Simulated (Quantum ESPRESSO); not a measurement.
# Energy of InTe along an even scaling of the cell

System: InTe (8 atoms in the cell).
Method: Kohn-Sham DFT of a periodic cell, LDA, GBRV 1.5 LDA, no spin polarisation (Quantum ESPRESSO 7.5).

The 7 runs differ only in the geometry, by an even scaling of the cell at fixed fractional positions. The structure derives from a Materials Project entry.

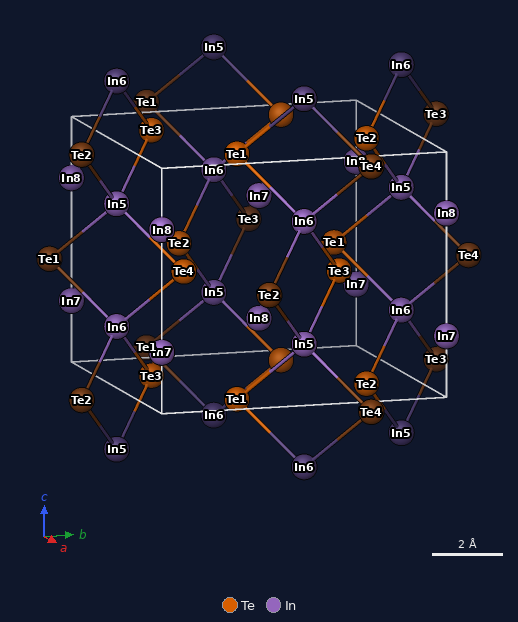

Figure 1. The structure of run 4 (ball-and-stick view of the cell 2 times as large as that of the calculation, set on its symmetry axes, seen slightly off an axis; neighbours outside the cell are drawn fainter; atoms are numbered from 1 in the order of the input). An atom can appear more than once, as a periodic image.

**Input of run 4**
```
&CONTROL
  calculation = 'scf'
  prefix = 'pwscf'
  outdir = './tmp'
  pseudo_dir = './pseudo'
  tstress = .true.
  disk_io = 'nowf'
/
&SYSTEM
  ibrav = 0
  nat = 8
  ntyp = 2
  ecutwfc = 56
  ecutrho = 448
  nbnd = 50
  occupations = 'smearing'
  smearing = 'fd'
  degauss = 0.00367493
/
&ELECTRONS
  conv_thr = 1.6d-09
  electron_maxstep = 120
  mixing_beta = 0.5
/
ATOMIC_SPECIES
Te   127.6000 te_lda_v1.uspp.F.UPF
In   114.8180 in_lda_v1.4.uspp.F.UPF
CELL_PARAMETERS angstrom
  -4.3088249300    4.3088249300    3.6005397500
   4.3088249300   -4.3088249300    3.6005397500
   4.3088249300    4.3088249300   -3.6005397500
ATOMIC_POSITIONS crystal
Te     0.3208237550    0.8208237550    0.1416475100
Te     0.8208237550    0.6791762450    0.5000000000
Te     0.1791762450    0.3208237550    0.5000000000
Te     0.6791762450    0.1791762450    0.8583524900
In     0.7500000000    0.2500000000    0.5000000000
In     0.2500000000    0.7500000000    0.5000000000
In     0.2500000000    0.2500000000    0.0000000000
In     0.7500000000    0.7500000000    0.0000000000
K_POINTS automatic
4 4 4 0 0 0
```

Command:
```bash
OMP_NUM_THREADS=1 mpirun -n 2 pw.x -nk 2 -in pw.in > pw.out
```

Lattice vectors (Å) and fractional positions of run 4:
```
  -4.308825    4.308825    3.600540
   4.308825   -4.308825    3.600540
   4.308825    4.308825   -3.600540
Te  0.320824  0.820824  0.141648
Te  0.820824  0.679176  0.500000
Te  0.179176  0.320824  0.500000
Te  0.679176  0.179176  0.858352
In  0.750000  0.250000  0.500000
In  0.250000  0.750000  0.500000
In  0.250000  0.250000  0.000000
In  0.750000  0.750000  0.000000
```

Run 3 differs from it as follows:
```diff
-  -4.3088249300    4.3088249300    3.6005397500
-   4.3088249300   -4.3088249300    3.6005397500
-   4.3088249300    4.3088249300   -3.6005397500
+  -4.2799057705    4.2799057705    3.5763743256
+   4.2799057705   -4.2799057705    3.5763743256
+   4.2799057705    4.2799057705   -3.5763743256
```

**Results, with one run withheld**

```csv
run,volume per atom (Å³),"free energy per atom, from the lowest run given (meV)",pressure (GPa),gap on the mesh (eV)
1,31.418,0.00,−0.65,0.17
2,32.087,4.10,−1.50,0.11
3,32.755,?,?,?
4,33.424,21.84,−2.90,0.00
5,34.092,34.77,−3.48,0.05
6,34.761,49.97,−3.99,0.10
7,35.429,67.16,−4.44,0.14
```

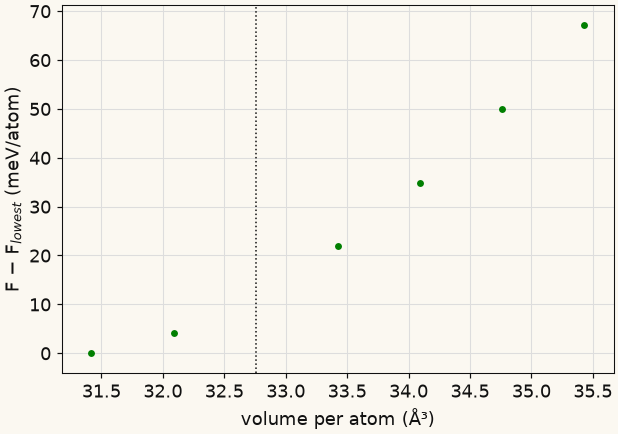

Figure 2. Free energy per atom of the runs given; the dotted line marks run 3.

What should run 3 give?

A cubic polynomial in V^(−2/3) (the Birch–Murnaghan form), fitted to the 6 runs given, misses them by at most 0.01 meV per atom. With x = V^(−2/3) − 0.09626 Å⁻², it reads F = 22.9 − 9299.6 x + 8.9759e+05 x² + 3.8569e+06 x³ (meV per atom). At run 3 it gives 11.50 meV per atom, and the run itself gives 11.51. The slope of the fit gives a pressure −dF/dV of −2.14 GPa there, and the run prints −2.25 GPa. The two needn't agree exactly: the fit is approximate, and the printed stress carries an error of its own. The fit has no minimum inside this range. The gap on the mesh lies between 0.00 eV (run 4) and 0.17 eV (run 1); run 3 has 0.06 eV. These are gaps of this functional on this mesh, which can miss the band edges; they aren't the measured gap.

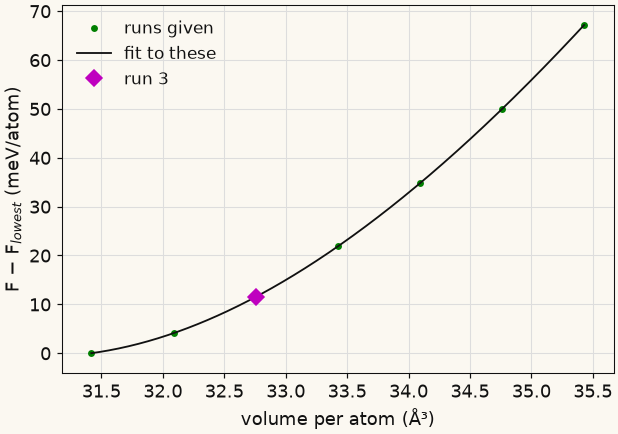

Figure 3. The fit and the withheld run.

**Some lines of the output (run 3)**
```
[...]
     total energy              =    -636.11777092 Ry
     total energy              =    -638.55458884 Ry
     total energy              =    -638.74634011 Ry
     total energy              =    -638.75154230 Ry
     total energy              =    -638.75206096 Ry
     total energy              =    -638.75210252 Ry
     total energy              =    -638.75210761 Ry
     total energy              =    -638.75210809 Ry
     total energy              =    -638.75210811 Ry
     the Fermi energy is     6.5493 ev
!    total energy              =    -638.75210811 Ry
     The total energy is F=E-TS. E is the sum of the following terms:
     Computing stress (Cartesian axis) and pressure
          total   stress  (Ry/bohr**3)                   (kbar)     P=      -22.45
```

Run times: 7 timed runs behind this (LDA single point; inputs of 8 atoms) took 1.9 to 2.8 min of wall time each (median 2.1 min), on 2 MPI ranks of Arm Neoverse V1. The hosts were shared, so the times are rough.
